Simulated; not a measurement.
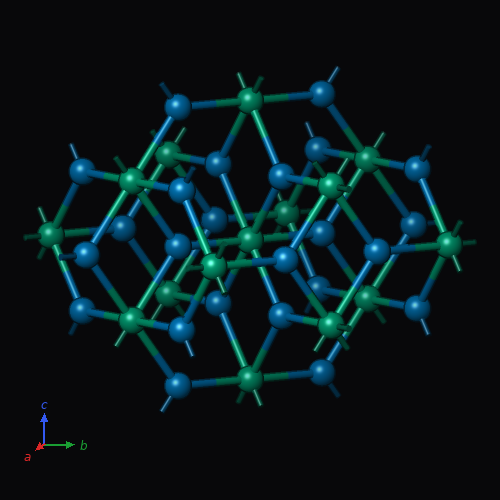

The picture shows a finite piece of the underlying net of a crystal structure, nodes on the atoms' positions. Nodes are coloured by topological kind. Edges to nodes outside the piece are drawn as stubs.

> Describe the net.

A binodal (3,6)-connected, three-periodic net. It is the rtl net, known from rutile.

> Give point symbol and coordination sequence of each kind of node.

3-connected node: 4.6^2, sequence 3, 14, 19, 62; 6-connected node: 4^2.6^10.8^3, sequence 6, 10, 38, 34.

Where the net comes from. System RuO₂ (space group P4_2/mnm, No. 136); source of the atomic positions: the input geometry of an electronic-structure calculation (not necessarily at equilibrium). Bonds are taken as O–Ru below 2.2 Å; no other contact counts. Simplification: prune 0- and 1-connected atoms, fold 2-connected ones into links. O is a 3-connected node; Ru is a 6-connected node, in the ratio 2:1.

Time and hardware: the calculation behind this (6 atoms in its input) needed 65 s of wall time on 2 threads of Intel Xeon Platinum 8488C (Sapphire Rapids), with a peak memory of 0.88 GiB. The host was shared with other jobs. The program was a development build.
